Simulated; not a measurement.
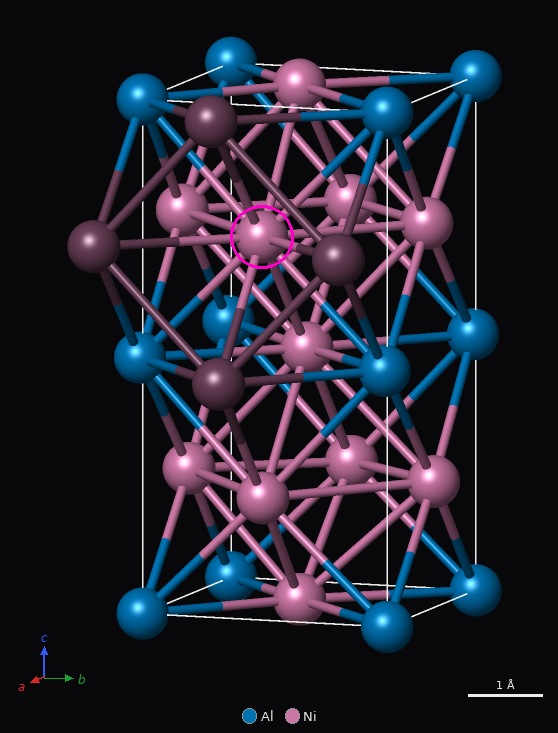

The crystal in a ball-and-stick representation, seen slightly off an axis. The parallelepiped is the unit cell. The neighbours of the ringed atom that lie outside the box are added in fainter colours.

Treated as bonds: Al–Ni up to 2.72 Å, Ni–Ni up to 2.71 Å (cut-off distances).

What composition does the cell have?

AlNi3. The cell holds 2 Al, 6 Ni, counting shared atoms by their share.

Look at the ringed atom: what is it and what does it bond to?

It is a nickel atom, bonded to eight Ni and four Al in a cuboctahedral arrangement (about 2.4 to 2.5 Å to Ni, 2.5 Å to Al).

Describe the connectivity.

The bonds build a three-dimensional framework.

Identify the parent structure behind the distortion.

It is a distorted form of a primitive cubic structure, space group Pm-3m (No. 221) within 0.25 Å: Cu₃Au (L1₂) type.

The structure was taken from a structure listed in the Materials Project. The cell was then strained or its atoms displaced on purpose. It was set up as input for a calculation with the program.

Timing: the PBEsol single point behind this (8 atoms in its input) was stopped at its time limit after 3.3 min of wall time on 2 threads of Intel Xeon Platinum 8259CL (Skylake/Cascade Lake), with a peak memory of 2.4 GiB. The host was shared, so the time is rough. The program was a development build.
